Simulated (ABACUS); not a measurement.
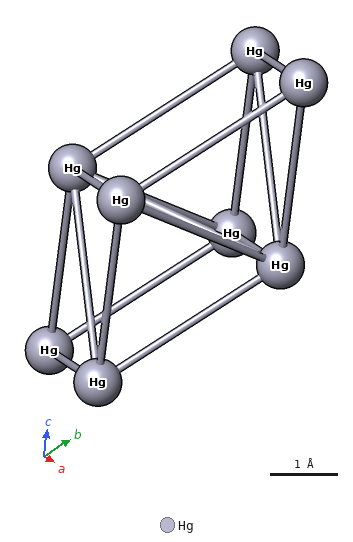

Figure 1. The structure as given in the input (ball-and-stick view of the reduced cell, seen slightly off an axis). Near neighbours in the crystal (not all of them lie inside the picture): Hg has 12 Hg at 3.23 to 3.57 Å.

# Density-of-states run, with input and output: Hg (part 1 of 2)

Hg (P-1, 1 atom in the cell), computed with Kohn-Sham DFT of a periodic cell, PBEsol with D3, spin-orbit coupling, PseudoDojo NC FR 0.4 PBEsol standard, no spin polarisation (ABACUS 3.10.1).

The structure derives from a Materials Project entry. It belongs to a series of runs on one base structure; here: density of states on the converged density.

**What the program printed**
```
ABACUS v3.10.1

               Atomic-orbital Based Ab-initio Computation at UStc

 ------------------------------------------------------------------------------------

 READING GENERAL INFORMATION
                           global_out_dir = OUT.Hg/
                           global_in_card = INPUT
                               pseudo_dir = ./
                              orbital_dir = ./
                                    DSIZE = 4
                                    GSIZE = 1

 READING UNITCELL INFORMATION
                                    ntype = 1
                  lattice constant (Bohr) = 1.88973
              lattice constant (Angstrom) = 1

 READING ATOM TYPE 1
                               atom label = Hg
                      L=0, number of zeta = 3
                      L=1, number of zeta = 2
                      L=2, number of zeta = 2
                      L=3, number of zeta = 1
             number of atom for this type = 1
               magnetization of element 1 = [ 0, 0, 0 ]

                        TOTAL ATOM NUMBER = 1
DIRECT COORDINATES
    atom                   x                   y                   z     mag                  vx                  vy                  vz
taud_Hg1            0.0000000000        0.0000000000        0.0000000000  0.0000        0.0000000000        0.0000000000        0.0000000000

                          Volume (Bohr^3) = 183.705
                             Volume (A^3) = 27.2222

 Lattice vectors: (Cartesian coordinate: in unit of a_0)
           +0.0480341            +2.27849            +2.59082
             +2.40577         -0.00193076            +2.64078
             +2.32096            +2.24364          +0.0828867
 Reciprocal vectors: (Cartesian coordinate: in unit of 2 pi/a_0)
            -0.217657           +0.217827           +0.198447
            +0.206596           -0.220746           +0.190304
            +0.221216           +0.224305           -0.201365
 The esolver type has been set to : ksdft_lcao

                PAO radial cut off (Bohr) = 10

 Read in pseudopotential file is Hg.upf
                     pseudopotential type = NC
          exchange-correlation functional = PBESOL
                 nonlocal core correction = 1
                        valence electrons = 20
                                     lmax = 3
                           number of zeta = 6
                     number of projectors = 12
                           L of projector = 0
                           L of projector = 0
                           L of projector = 1
                           L of projector = 1
                           L of projector = 1
                           L of projector = 1
                           L of projector = 2
                           L of projector = 2
                           L of projector = 2
                           L of projector = 2
                           L of projector = 3
                           L of projector = 3
     initial pseudo atomic orbital number = 20

 SETUP THE ELECTRONS NUMBER
            electron number of element Hg = 20
      total electron number of element Hg = 20
            AUTOSET number of electrons:  = 20
                           occupied bands = 20
                                   NLOCAL = 52
                                   NBANDS = 40
                                   NBANDS = 40
                                   NLOCAL = 52

%%%%%%%%%%%%%%%%%%%%%%%%%%%%%%%%%%%%%%%%%%%%%%%%%%%%%%%%%%%%%%%%%%%%%%%%%%%%%%%%%%%%%%%%%%%%%%%%%%%%%%%%%%
 Warning: the number of valence electrons in pseudopotential > 12 for Hg: [Xe] 4f14 5d10 6s2
 Pseudopotentials with additional electrons can yield (more) accurate outcomes, but may be less efficient.
 If you're confident that your chosen pseudopotential is appropriate, you can safely ignore this warning.
%%%%%%%%%%%%%%%%%%%%%%%%%%%%%%%%%%%%%%%%%%%%%%%%%%%%%%%%%%%%%%%%%%%%%%%%%%%%%%%%%%%%%%%%%%%%%%%%%%%%%%%%%%

 SETUP THE PLANE WAVE BASIS
 energy cutoff for charge/potential (unit:Ry) = 400
            fft grid for charge/potential = [ 45, 45, 40 ]
                        fft grid division = [ 5, 5, 5 ]
        big fft grid for charge/potential = [ 9, 9, 8 ]
                                     nbxx = 162
                                     nrxx = 20250

 SETUP PLANE WAVES FOR CHARGE/POTENTIAL
                    number of plane waves = 24857
                         number of sticks = 1161

 PARALLEL PW FOR CHARGE/POTENTIAL
     PROC   COLUMNS(POT)             PW
        1            290           6214
        2            290           6214
        3            290           6214
        4            291           6215
 --------------- sum -------------------
        4           1161          24857
                            number of |g| = 5589
                                  max |g| = 36.1763
                                  min |g| = 0

----------- Double Check Mixing Parameters Begin ------------
mixing_type: broyden
mixing_beta: 0.4
mixing_gg0: 1
mixing_gg0_min: 0.1
mixing_beta_mag: 1.6
mixing_gg0_mag: 0
mixing_ndim: 8
----------- Double Check Mixing Parameters End ------------

 SETUP K-POINTS
                                    nspin = 4
                   Input type of k points = Monkhorst-Pack(Gamma)
                                   nkstot = 729
K-POINTS DIRECT COORDINATES
 KPOINTS    DIRECT_X    DIRECT_Y    DIRECT_Z  WEIGHT
       1  0.00000000  0.00000000  0.00000000  0.0014
       2  0.11111111  0.00000000  0.00000000  0.0014
       3  0.22222222  0.00000000  0.00000000  0.0014
       4  0.33333333  0.00000000  0.00000000  0.0014
       5  0.44444444  0.00000000  0.00000000  0.0014
       6  0.55555556  0.00000000  0.00000000  0.0014
       7  0.66666667  0.00000000  0.00000000  0.0014
       8  0.77777778  0.00000000  0.00000000  0.0014
       9  0.88888889  0.00000000  0.00000000  0.0014
      10  0.00000000  0.11111111  0.00000000  0.0014
      11  0.11111111  0.11111111  0.00000000  0.0014
      12  0.22222222  0.11111111  0.00000000  0.0014
      13  0.33333333  0.11111111  0.00000000  0.0014
      14  0.44444444  0.11111111  0.00000000  0.0014
      15  0.55555556  0.11111111  0.00000000  0.0014
      16  0.66666667  0.11111111  0.00000000  0.0014
      17  0.77777778  0.11111111  0.00000000  0.0014
      18  0.88888889  0.11111111  0.00000000  0.0014
      19  0.00000000  0.22222222  0.00000000  0.0014
      20  0.11111111  0.22222222  0.00000000  0.0014
      21  0.22222222  0.22222222  0.00000000  0.0014
      22  0.33333333  0.22222222  0.00000000  0.0014
      23  0.44444444  0.22222222  0.00000000  0.0014
      24  0.55555556  0.22222222  0.00000000  0.0014
      25  0.66666667  0.22222222  0.00000000  0.0014
      26  0.77777778  0.22222222  0.00000000  0.0014
      27  0.88888889  0.22222222  0.00000000  0.0014
      28  0.00000000  0.33333333  0.00000000  0.0014
      29  0.11111111  0.33333333  0.00000000  0.0014
      30  0.22222222  0.33333333  0.00000000  0.0014
[... 699 further k points ...]

           k-point number in this process = 729
       minimum distributed K point number = 729

[... K-POINTS CARTESIAN COORDINATES: 729 rows ...]

[... K-POINTS DIRECT COORDINATES: 729 rows ...]

 SETUP PLANE WAVES FOR WAVE FUNCTIONS
     energy cutoff for wavefunc (unit:Ry) = 100
              fft grid for wave functions = [ 45, 45, 40 ]
                    number of plane waves = 4471
                         number of sticks = 373

 PARALLEL PW FOR WAVE FUNCTIONS
     PROC   COLUMNS(POT)             PW
        1             94           1118
        2             93           1117
        3             93           1118
        4             93           1118
 --------------- sum -------------------
        4            373           4471

 SET NONLOCAL PSEUDOPOTENTIAL PROJECTORS
 max number of nonlocal projetors among all species is 12

 -------------------------------------------
 NONSELF-CONSISTENT
 -------------------------------------------

DFT-D3 Dispersion correction parameters autoset
----------------------------------
 Parameters  Original   Autoset
----------------------------------
         s6    default     1.0000
         s8    default     0.6120
         a1    default     1.3450
         a2    default     1.0000
----------------------------------
XC functional: pbesol

 SETUP SEARCHING RADIUS FOR PROGRAM TO SEARCH ADJACENT ATOMS
                  longest orb rcut (Bohr) = 7
   longest nonlocal projector rcut (Bohr) = 1.62
                     search radius (Bohr) = 17.2
              searching radius is (Bohr)) = 17.2
         searching radius unit is (Bohr)) = 1.89
                         PeriodicBoundary = 1
                        Radius(unit:lat0) = 9.12
                                   glayer = [ 5, 5, 5 ]
                             glayer_minus = [ 4, 4, 4 ]

Find the coordinate range of the input atom(unit:lat0).
                                  min_tau = [ -19.1, -18.1, -21.3 ]
                                  max_tau = [ 19.1, 18.1, 21.3 ]
                                BoxNumber = [ 9, 9, 9 ]

 SETUP EXTENDED REAL SPACE GRID FOR GRID INTEGRATION
                          real space grid = [ 45, 45, 40 ]
                 big cell numbers in grid = [ 9, 9, 8 ]
             meshcell numbers in big cell = [ 5, 5, 5 ]
                        extended fft grid = [ 13, 12, 12 ]
                dimension of extened grid = [ 36, 34, 33 ]
                            UnitCellTotal = 125
              Atom number in sub-FFT-grid = 1
    Local orbitals number in sub-FFT-grid = 52
                                ParaV.nnr = 46644
                                 init_chg = file
 try to read charge from file
 Read in the charge density: OUT.Hg//Hg-CHARGE-DENSITY.restart

 LCAO ALGORITHM --------------- ION=   1  ELEC=   1--------------------------------
[... levels at 729 k points of this process ...]

total magnetism (Bohr mag/cell)	-9.52264e-14	-2.55442e-14	3.67885e-14
       absolute magnetism (Bohr mag/cell) = 2.49335e-13

 Density error is 0.00000000000
----------------------------------------------------------
     Energy           Rydberg                 eV
----------------------------------------------------------
 E_KohnSham     -333.3758792016      -4535.8115329016
 E_KS(sigma->0) -333.3758704906      -4535.8114143824
 E_Harris       -333.3758792016      -4535.8115329016
 E_band         -32.4416087857       -441.3907317721
 E_one_elec     -158.5570838769      -2157.2797989902
 E_Hartree      83.2278834931        1132.3734479868
 E_xc           -54.9124409678       -747.1220882511
 E_Ewald        -203.1083436057      -2763.4307843799
 E_entropy(-TS) -0.0000174220        -0.0002370384
 E_descf        0.0000000000         0.0000000000
 E_vdwD3        -0.0258768223        -0.3520722288
 E_exx          0.0000000000         0.0000000000
 E_Fermi        0.8725042444         11.8710292535
----------------------------------------------------------

 charge density convergence is achieved
 final etot is -4535.8115329 eV
 EFERMI = 11.871029254 eV
```

Run time: the ABACUS run behind this took 7.7 s on 4 MPI ranks of Intel Xeon Platinum 8581C (Emerald Rapids). The command was `OMP_NUM_THREADS=1 mpirun -np 4 abacus > log`. The host was shared with other jobs, which can slow a run.
